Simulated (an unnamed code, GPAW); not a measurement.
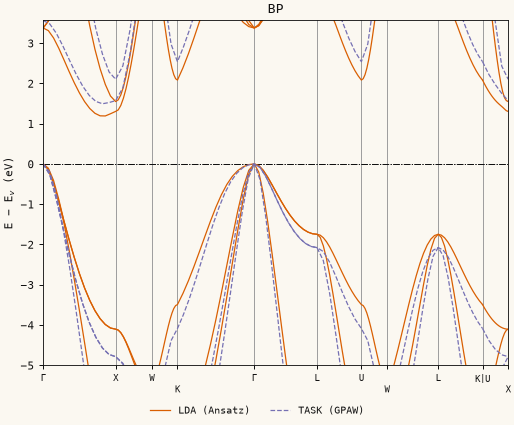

Band structures of zincblende BP, space group F-43m, 2 atoms in the primitive cell (cubic a = 4.538 Å), by two methods on the same cell. Each is counted from its own valence-band top.

**How do the methods compare?**

LDA (unnamed code) gives a gap of 1.19 eV along the path and TASK (GPAW) gives a gap of 1.50 eV along the path.

Settings. LDA (unnamed code): unnamed-code PAW, no spin polarisation, no spin-orbit coupling, 10×10×10 k mesh, 420 eV cutoff, Fermi-Dirac smearing of 0.05 eV (unnamed code). TASK (GPAW): GPAW PAW data sets (gpaw-data 1.2.1), no spin polarisation, no spin-orbit coupling, 10×10×10 k mesh, 800 eV cutoff, Fermi-Dirac smearing of 0.05 eV (GPAW 26.7.0).

The two runs differ in program as well. The cell is at −5 GPa in LDA (unnamed code) and 9 GPa in TASK (GPAW). The PAW data sets were made with another functional. LDA, GGA and most meta-GGA functionals understate gaps.

Wall times with 2 atoms in the input: unnamed code, 1.2 s on 2 threads of Arm Neoverse V2. The hosts were shared, so the times are rough. The unnamed code was a development build.
